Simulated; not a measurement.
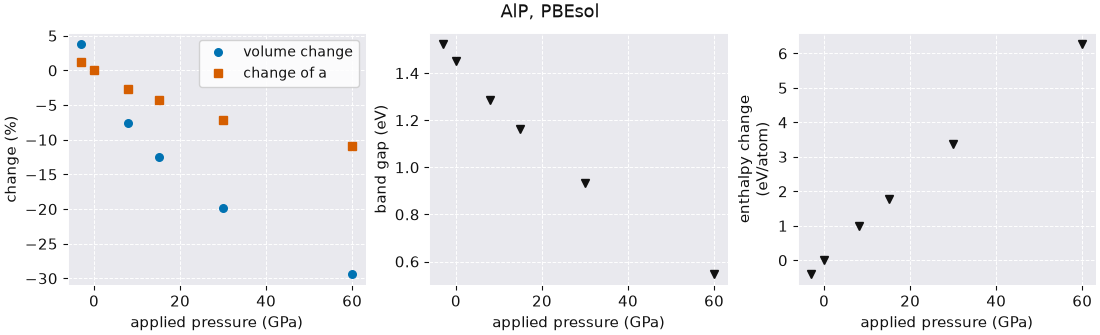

The picture above shows the volume change, band gap, change of a and enthalpy change against applied pressure for AlP, space group F-43m (No. 216).

Cell as given: a = 3.869 Å, b = 3.869 Å, c = 3.869 Å, α = 60.00°, β = 60.00°, γ = 60.00°; 2 atoms.

Method: volume, enthalpy and cell of a crystal along a series of hydrostatic pressures at zero temperature, keeping its symmetry; changes are against the given cell; the k mesh follows the cell and the gap; plane waves with PAW datasets, Γ-centred k mesh; energies extrapolated to zero smearing. Level: PBEsol, no spin polarisation.

- wave cutoff: 420 eV
- occupations: Gaussian
- k mesh at zero pressure: 8×8×8
- smearing width at zero pressure: 0.02 eV

The change of b equals the change of a; the change of c equals the change of a.

The point at applied pressure 3 GPa is left out of the plot. What does the calculation give there?

```csv
applied pressure (GPa),volume change (%),band gap (eV),change of a (%),enthalpy change (eV/atom)
3,-3.21,1.388,-1.08,0.38
```

Caveats: a crossing between the sampled k points may be missed.

Time and hardware: 7 timed runs behind this (inputs of 2 atoms) took 1.2 to 4.6 s of wall time each (median 3.4 s), on 1 to 4 threads of Arm Neoverse V2 or Intel Xeon 6975P-C (Granite Rapids). For example: PBEsol cell relaxation, 1.2 s on 4 threads. The hosts were shared, and the program was a development build.
